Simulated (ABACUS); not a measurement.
## Single-point calculation at one volume of an equation of state, with input and output: LiBr (part 1 of 2)

- system: LiBr (Fm-3m, 2 atoms in the cell)
- method: Kohn-Sham DFT of a periodic cell, PBEsol, PseudoDojo NC SR 0.4.1 PBEsol standard, no spin polarisation (ABACUS 3.10.1)

The structure derives from an entry of the Crystallography Open Database. It belongs to a series of runs on one base structure; here: volume scaled by 0.94.

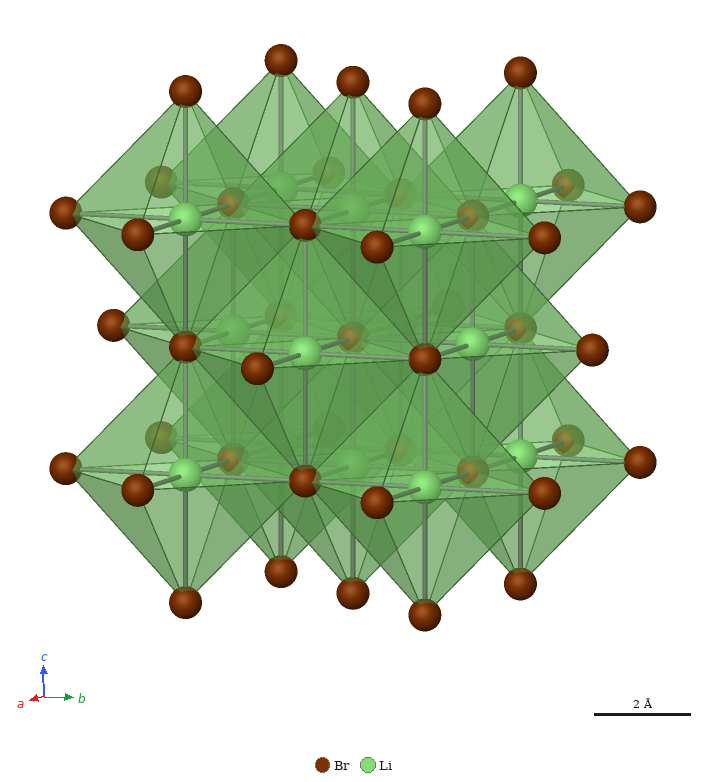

Figure 1. The input geometry (polyhedral view of the cell 4 times as large as that of the calculation, set on its symmetry axes, seen slightly off an axis; polyhedra are completed across the faces of the cell).

Input
```python
"""ABACUS run from a structure file: ASE reads it, the script writes STRU, KPT and INPUT."""
import re
import subprocess
from ase.io import read
from ase.units import Bohr

atoms = read("LiBr.cif")
atoms = atoms[(-atoms.numbers).argsort(kind="stable")]  # ABACUS lists atoms element by element
pseudo = {'Br': 'Br.upf', 'Li': 'Li.upf'}
orbital = {}
magmoms = None
kmesh = [6, 6, 6]
params = {
    'suffix': 'LiBr',
    'calculation': 'scf',
    'basis_type': 'pw',
    'pseudo_dir': './',
    'symmetry': 1,
    'dft_functional': 'pbesol',
    'ecutwfc': 74,
    'pseudo_rcut': 10,
    'nspin': 1,
    'nbands': 9,
    'ks_solver': 'dav',
    'smearing_method': 'fd',
    'smearing_sigma': 0.00367493,
    'scf_thr': 1e-08,
    'scf_nmax': 100,
    'mixing_type': 'broyden',
    'mixing_beta': 0.7,
    'cal_force': 1,
    'cal_stress': 1,
    'kpar': 4,
}

symbols = atoms.get_chemical_symbols()
elements = list(dict.fromkeys(symbols))
lines = ["ATOMIC_SPECIES"] + [f"{e} {atoms.get_masses()[symbols.index(e)]:.4f} {pseudo[e]}" for e in elements]
if orbital:
    lines += ["", "NUMERICAL_ORBITAL"] + [orbital[e] for e in elements]
lines += ["", "LATTICE_CONSTANT", f"{1 / Bohr:.10f}", "", "LATTICE_VECTORS"]
lines += [" ".join(f"{x:.10f}" for x in v) for v in atoms.cell]
lines += ["", "ATOMIC_POSITIONS", "Direct"]
for e in elements:
    lines += ["", e, "0.0", str(symbols.count(e))]
    for i, p in enumerate(atoms.get_scaled_positions(wrap=False)):
        if symbols[i] == e:
            mag = "" if magmoms is None else " mag " + " ".join(str(x) for x in (magmoms[i] if isinstance(magmoms[i], list) else [magmoms[i]]))
            lines.append(" ".join(f"{x:.10f}" for x in p) + " 1 1 1" + mag)
open("STRU", "w").write("\n".join(lines) + "\n")
open("KPT", "w").write("K_POINTS\n0\nGamma\n%d %d %d 0 0 0\n" % tuple(kmesh))
open("INPUT", "w").write("INPUT_PARAMETERS\n" + "".join(f"{k:<20s}{v}\n" for k, v in params.items()))

done = subprocess.run(['mpirun', '-np', '4', 'abacus'])
if done.returncode:
    raise SystemExit(done.returncode)
log = open("OUT.LiBr/running_scf.log").read()
print("final energy (eV):", re.findall(r"FINAL_ETOT_IS (\S+)", log))
```

File LiBr.cif
```
data_LiBr
_cell_length_a 3.81059636
_cell_length_b 3.81059636
_cell_length_c 3.81059636
_cell_angle_alpha 60.00000000
_cell_angle_beta 60.00000000
_cell_angle_gamma 60.00000000
_space_group_name_H-M_alt 'P1'
_space_group_name_Hall 'P 1'
_space_group_IT_number 1
loop_
_space_group_symop_operation_xyz
'x,y,z'
loop_
_atom_site_label
_atom_site_type_symbol
_atom_site_symmetry_multiplicity
_atom_site_Wyckoff_symbol
_atom_site_fract_x
_atom_site_fract_y
_atom_site_fract_z
_atom_site_occupancy
Br1 Br 1 a 0.5000000000 0.5000000000 0.5000000000 1
Li1 Li 1 a 0.0000000000 0.0000000000 0.0000000000 1
```

File INPUT
```
INPUT_PARAMETERS
suffix              LiBr
calculation         scf
basis_type          pw
pseudo_dir          ./
symmetry            1
dft_functional      pbesol
ecutwfc             74
pseudo_rcut         10
nspin               1
nbands              9
ks_solver           dav
smearing_method     fd
smearing_sigma      0.00367493
scf_thr             1e-08
scf_nmax            100
mixing_type         broyden
mixing_beta         0.7
cal_force           1
cal_stress          1
kpar                4
```

File STRU
```
ATOMIC_SPECIES
Br 79.9040 Br.upf
Li 6.9400 Li.upf

LATTICE_CONSTANT
1.8897261258

LATTICE_VECTORS
3.8105963600 0.0000000000 0.0000000000
1.9052981800 3.3000732513 0.0000000000
1.9052981800 1.1000244171 3.1113388992

ATOMIC_POSITIONS
Direct

Br
0.0
1
0.5000000000 0.5000000000 0.5000000000 1 1 1

Li
0.0
1
0.0000000000 0.0000000000 0.0000000000 1 1 1
```

File KPT
```
K_POINTS
0
Gamma
6 6 6 0 0 0
```

Command:
```bash
OMP_NUM_THREADS=1 python run_abacus.py > log
```

Output
```
ABACUS v3.10.1

               Atomic-orbital Based Ab-initio Computation at UStc

 ------------------------------------------------------------------------------------

 READING GENERAL INFORMATION
                           global_out_dir = OUT.LiBr/
                           global_in_card = INPUT
                               pseudo_dir = ./
                              orbital_dir =
                                    DSIZE = 4
                                    GSIZE = 1

 READING UNITCELL INFORMATION
                                    ntype = 2
                  lattice constant (Bohr) = 1.88973
              lattice constant (Angstrom) = 1

 READING ATOM TYPE 1
                               atom label = Br
                      L=0, number of zeta = 1
                      L=1, number of zeta = 1
                      L=2, number of zeta = 1
             number of atom for this type = 1

 READING ATOM TYPE 2
                               atom label = Li
                      L=0, number of zeta = 1
                      L=1, number of zeta = 1
                      L=2, number of zeta = 1
             number of atom for this type = 1

                        TOTAL ATOM NUMBER = 2
DIRECT COORDINATES
    atom                   x                   y                   z     mag                  vx                  vy                  vz
taud_Br1            0.5000000000        0.5000000000        0.5000000000  0.0000        0.0000000000        0.0000000000        0.0000000000
taud_Li1            0.0000000000        0.0000000000        0.0000000000  0.0000        0.0000000000        0.0000000000        0.0000000000

                          Volume (Bohr^3) = 264.034
                             Volume (A^3) = 39.1258

 Lattice vectors: (Cartesian coordinate: in unit of a_0)
              +3.8106                  +0                  +0
              +1.9053            +3.30007                  +0
              +1.9053            +1.10002            +3.11134
 Reciprocal vectors: (Cartesian coordinate: in unit of 2 pi/a_0)
            +0.262426           -0.151512           -0.107135
                   -0           +0.303024           -0.107135
                   +0                  -0           +0.321405
 The esolver type has been set to : ksdft_pw

                PAO radial cut off (Bohr) = 10

 Read in pseudopotential file is Br.upf
                     pseudopotential type = NC
          exchange-correlation functional = PBESOL
                 nonlocal core correction = 1
                        valence electrons = 7
                                     lmax = 2
                           number of zeta = 2
                     number of projectors = 6
                           L of projector = 0
                           L of projector = 0
                           L of projector = 1
                           L of projector = 1
                           L of projector = 2
                           L of projector = 2
                PAO radial cut off (Bohr) = 10

 Read in pseudopotential file is Li.upf
                     pseudopotential type = NC
          exchange-correlation functional = PBESOL
                 nonlocal core correction = 0
                        valence electrons = 3
                                     lmax = 1
                           number of zeta = 2
                     number of projectors = 4
                           L of projector = 0
                           L of projector = 0
                           L of projector = 1
                           L of projector = 1
     initial pseudo atomic orbital number = 6

 SETUP THE ELECTRONS NUMBER
            electron number of element Br = 7
      total electron number of element Br = 7
            electron number of element Li = 3
      total electron number of element Li = 3
            AUTOSET number of electrons:  = 10
                           occupied bands = 5
                                   NBANDS = 9
                                   NLOCAL = 18

%%%%%%%%%%%%%%%%%%%%%%%%%%%%%%%%%%%%%%%%%%%%%%%%%%%%%%%%%%%%%%%%%%%%%%%%%%%%%%%%%%%%%%%%%%%%%%%%%%%%%%%%%%
 Warning: the number of valence electrons in pseudopotential > 1 for Li: [He] 2s1
 Pseudopotentials with additional electrons can yield (more) accurate outcomes, but may be less efficient.
 If you're confident that your chosen pseudopotential is appropriate, you can safely ignore this warning.
%%%%%%%%%%%%%%%%%%%%%%%%%%%%%%%%%%%%%%%%%%%%%%%%%%%%%%%%%%%%%%%%%%%%%%%%%%%%%%%%%%%%%%%%%%%%%%%%%%%%%%%%%%

 SETUP THE PLANE WAVE BASIS
 energy cutoff for charge/potential (unit:Ry) = 296
            fft grid for charge/potential = [ 40, 40, 40 ]
                        fft grid division = [ 1, 1, 1 ]
        big fft grid for charge/potential = [ 40, 40, 40 ]
                                     nbxx = 64000
                                     nrxx = 64000

 SETUP PLANE WAVES FOR CHARGE/POTENTIAL
                    number of plane waves = 22659
                         number of sticks = 1057

 PARALLEL PW FOR CHARGE/POTENTIAL
     PROC   COLUMNS(POT)             PW
        1           1057          22659
 --------------- sum -------------------
        1           1057          22659
                            number of |g| = 261
                                  max |g| = 26.7206
                                  min |g| = 0

----------- Double Check Mixing Parameters Begin ------------
mixing_type: broyden
mixing_beta: 0.7
mixing_gg0: 1
mixing_gg0_min: 0.1
mixing_ndim: 8
----------- Double Check Mixing Parameters End ------------

 LATTICE VECTORS: (CARTESIAN COORDINATE: IN UNIT OF A0)
              +3.8106                  +0                  +0
              +1.9053            +3.30007                  +0
              +1.9053            +1.10002            +3.11134
                       right hand lattice = 1
                                   NORM_A = 3.8106
                                   NORM_B = 3.8106
                                   NORM_C = 3.8106
                           ALPHA (DEGREE) = 60
                           BETA  (DEGREE) = 60
                           GAMMA (DEGREE) = 60

 The lattice vectors have been changed (STRU_SIMPLE.cif)

(for optimal symmetric configuration:)
                             BRAVAIS TYPE = 3
                     BRAVAIS LATTICE NAME = 03. Cubic F (face-centered)
                                    ibrav = 3
                                    IBRAV = 3
                                  BRAVAIS = FACE CENTERED CUBIC
                       LATTICE CONSTANT A = 5.389
Original cell was already a primitive cell.
                        ROTATION MATRICES = 48
              PURE POINT GROUP OPERATIONS = 48
                   SPACE GROUP OPERATIONS = 48
                              POINT GROUP = O_h
               POINT GROUP IN SPACE GROUP = O_h

 SETUP K-POINTS
                                    nspin = 1
                   Input type of k points = Monkhorst-Pack(Gamma)
                                   nkstot = 216
                       right hand lattice = 1
(for reciprocal lattice: )
                             BRAVAIS TYPE = 2
                     BRAVAIS LATTICE NAME = 02. Cubic I (body-centered)
                                    ibrav = 2
                       right hand lattice = 1
(for k-lattice: )
                             BRAVAIS TYPE = 2
                     BRAVAIS LATTICE NAME = 02. Cubic I (body-centered)
                                    ibrav = 2
                       right hand lattice = 1
                        ROTATION MATRICES = 48
                               nkstot_ibz = 16
K-POINTS REDUCTION ACCORDING TO SYMMETRY
     IBZ    DIRECT_X    DIRECT_Y    DIRECT_Z  WEIGHT  ibz2bz
       1  0.00000000  0.00000000  0.00000000  0.0046       0
       2  0.16666667  0.16666667  0.16666667  0.0370       1
       3  0.33333333  0.33333333  0.33333333  0.0370       2
       4  0.50000000  0.50000000  0.50000000  0.0185       3
       5  0.16666667  0.16666667  0.00000000  0.0278       7
       6  0.33333333  0.33333333  0.16666667  0.1111       8
       7  0.50000000  0.50000000  0.33333333  0.1111       9
       8  0.50000000  0.33333333  0.33333333  0.1111      10
       9  0.33333333  0.16666667  0.16666667  0.0556      11
      10  0.33333333  0.33333333  0.00000000  0.0278      14
      11  0.50000000  0.50000000  0.16666667  0.1111      15
      12 -0.33333333  0.33333333  0.33333333  0.0556      16
      13  0.50000000  0.50000000  0.00000000  0.0139      21
      14  0.50000000  0.33333333  0.16666667  0.1111      51
      15  0.50000000  0.33333333 -0.33333333  0.1111      52
      16  0.50000000  0.33333333 -0.16666667  0.0556      58

                               nkstot now = 16
[... K-POINTS DIRECT COORDINATES: 16 rows ...]
```
